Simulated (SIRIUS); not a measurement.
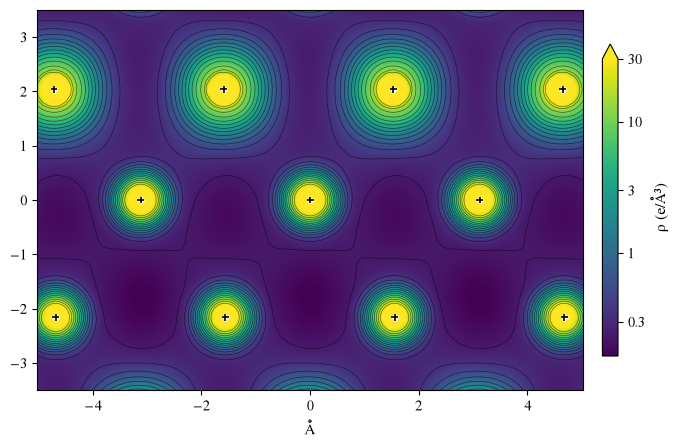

The total electron density on a plane through atoms (crosses mark nuclei in the plane).

The calculation used Kohn-Sham DFT of a periodic cell, PBEsol, all-electron FP-LAPW in SIRIUS.

Candidates:
A. Al2Ru, a = 3.12 Å, b = 3.12 Å, c = 4.76 Å, α = 109.12°, β = 109.12°, γ = 90.00°. Space group P1; a cell that goes back to a database of computed crystals (as listed there, or changed since), not necessarily the ambient phase; not relaxed (largest force 0.6 eV/Å).
B. CuNi, a = 2.48 Å, b = 2.48 Å, c = 12.21 Å, α = 90.00°, β = 90.00°, γ = 120.00°. Space group R-3m; a cell that goes back to a database of computed crystals (as listed there, or changed since), not necessarily the ambient phase; spin-polarised.
C. ZrSeS, a = 3.75 Å, b = 3.75 Å, c = 6.23 Å, α = 90.00°, β = 90.00°, γ = 120.00°. Space group P3m1; a cell that goes back to a database of computed crystals (as listed there, or changed since), not necessarily the ambient phase.

Which candidate gave the map?

Answer. Candidate A: Al2Ru on the (011) plane of the conventional cell, which holds Ru and Al. Al–Al (2.67 Å): ρ at the midpoint is about 0.23 e/Å³. Al–Ru (2.55 Å): the density is about 0.4 e/Å³ at the midpoint, with its minimum of 0.31 e/Å³ about 0.9 Å from Al.

Cost: 3 timed runs behind this (PBEsol single point; inputs of 2 to 3 atoms) took 3.4 to 19 min of wall time each, on one thread of Arm Neoverse V1. The hosts were shared with other jobs, which can slow a run.
